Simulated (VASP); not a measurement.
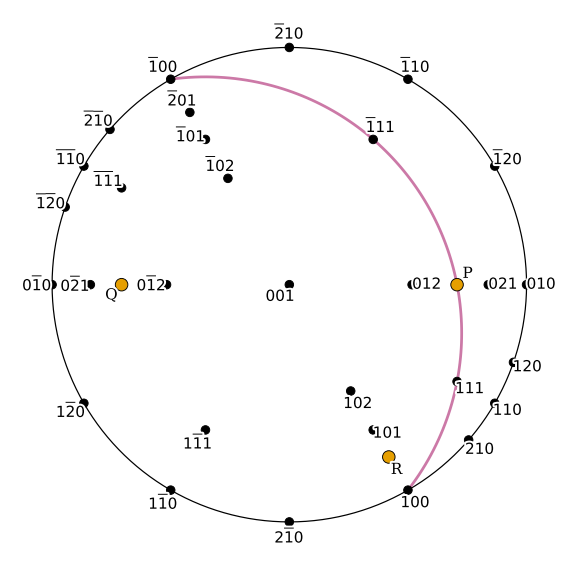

Stereographic projection of plane normals (upper hemisphere) centred on (0 0 1). Crystal: LaAlO3, an entry of the Crystallography Open Database, as set up for an electronic-structure calculation. Symmetry computed with spglib at a tolerance of 0.002 Å; standard conventional cell.

a = 5.386 Å, b = 5.386 Å, c = 13.191 Å, α = 90.00°, β = 90.00°, γ = 120.00°.

Question: Index the poles marked P, Q, R.

Answer: P is (0 1 1), in four indices (0 1 −1 1), 70.5° from the centre; Q is (0 −1 1), in four indices (0 −1 1 1), 70.5° from the centre; R is (2 0 1), in four indices (2 0 −2 1), 80.0° from the centre.

Question: Which zone does the coloured great circle trace?

Answer: The zone [0 1 −1]: its poles satisfy k − l = 0.

Question: What is the angle between the normals of (−1 −2 0) and (−2 0 1), and what are their d_hkl = 1/|g|?

Answer: 41.9°; d = 1.763 Å and 2.297 Å.

Run time: the PBE single point behind this (10 atoms in its input) took 3.1 min (wall time) on one MPI rank of Intel Xeon Platinum 8259CL (Skylake/Cascade Lake). Launch command: `mpirun -np 1 vasp_std > vasp.out`. The host was shared, so the time is rough.
